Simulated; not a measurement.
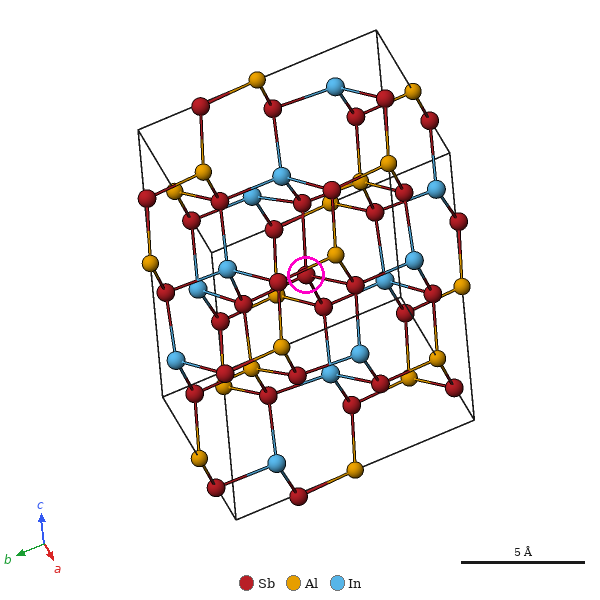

Crystal structure, ball-and-stick style, seen from a general direction. Lines trace the edges of the supercell. The host is AlInSb$_{2}$, in a cell of 32 sites, and the cell is neutral. A ring marks the defect's site.

> Name the defect and give its surroundings.

Antimony on an aluminium site (an antisite). It is bonded to four Sb in a tetrahedral arrangement at about 3.0 Å.

The atoms were relaxed in the host's cell with the program, DFT PBE, scalar-relativistic, plane waves, PAW.

Time and hardware: the PBE relaxation behind this needed 89 s of wall time on 4 threads of Intel Xeon Platinum 8488C (Sapphire Rapids). Shared machine; development build.
